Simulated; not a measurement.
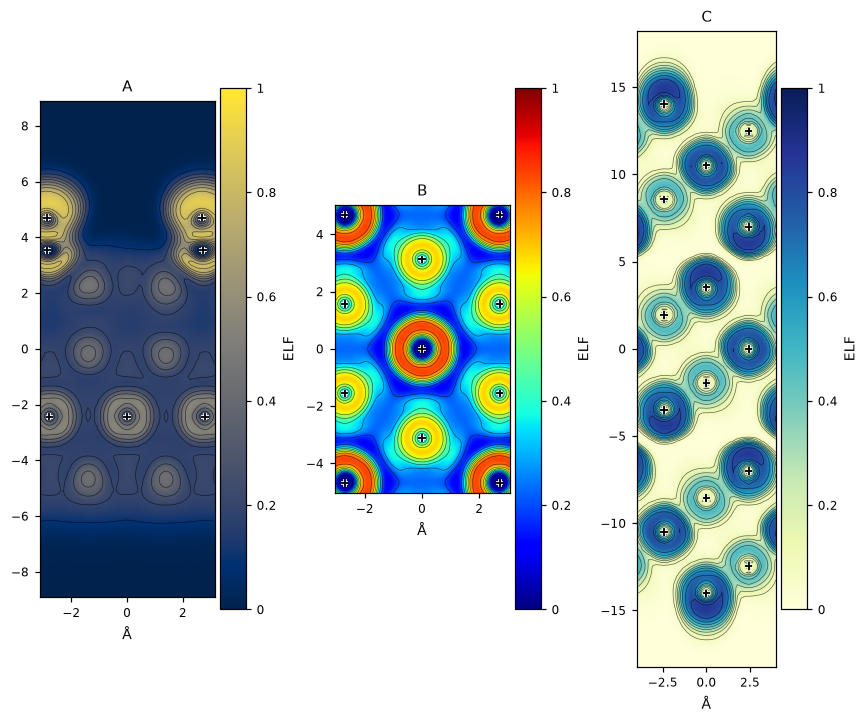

The electron localisation function of 3 systems, each on a plane through atoms (crosses mark nuclei in the plane).

Level of theory: DFT PBE, scalar-relativistic, plane waves, PAW.

System 1: LaIr3, the (001) plane of the conventional cell. Space group R-3m; a structure from a database of computed crystals, not necessarily the ambient phase; computed without spin polarisation.

System 2: Pd8CO (slab), the (010) plane of the calculation cell, a cut from vacuum to vacuum. 

```cif
data_structure
_symmetry_space_group_name_H-M 'P 1'
_symmetry_Int_Tables_number 1
_cell_length_a 5.5754
_cell_length_b 2.7877
_cell_length_c 26.9784
_cell_angle_alpha 90.000
_cell_angle_beta 90.000
_cell_angle_gamma 120.000
_cell_volume 363.13
loop_
_atom_site_label
_atom_site_type_symbol
_atom_site_fract_x
_atom_site_fract_y
_atom_site_fract_z
_atom_site_occupancy
Pd1 Pd 0.33333 0.33333 0.31507 1
Pd2 Pd 0.83333 0.33333 0.31507 1
Pd3 Pd 0.66667 0.66667 0.39944 1
Pd4 Pd 0.16667 0.66667 0.39944 1
Pd5 Pd 0.00055 0.00055 0.48327 1
Pd6 Pd 0.50041 0.00041 0.48508 1
Pd7 Pd 0.33715 0.33715 0.57218 1
Pd8 Pd 0.83595 0.33595 0.56957 1
C1 C 0.14973 0.64973 0.62041 1
O1 O 0.14381 0.64381 0.66392 1
```

System 3: Bi2Se3 (slab), the (110) plane of the calculation cell, a cut from vacuum to vacuum. 

Q: Which map belongs to which system?

A: Panel A is system 2, Pd8CO: the plane holds Pd, C and O. C–O (1.17 Å): the ELF peaks at about 0.85 between the atoms. Panel B is system 1, LaIr3: the plane holds La and Ir. La–Ir (3.13 Å): the ELF is about 0.20 at the midpoint: no shared electron pair shows on this line. Panel C is system 3, Bi2Se3: the plane holds Se and Bi. Bi–Se (2.88 Å): the ELF is about 0.45 at the midpoint and 0.35 at its lowest between the atoms.

Wall time of the runs: PBE cell relaxation (2 runs, 12 to 15 atoms), 5.8 to 12 min each on 4 to 8 threads; PBE relaxation (10 atoms), 12 min on 2 threads. They ran on Arm Neoverse V1. Launch command of the longest: `dft run input.yaml --threads 2 --pin off --max-ram 5120MiB --backend cpu --events-out ev --progress --plain --runs-dir out`. The times give a sense of scale, and aren't a controlled comparison. The hosts were shared, and the program was a development build.
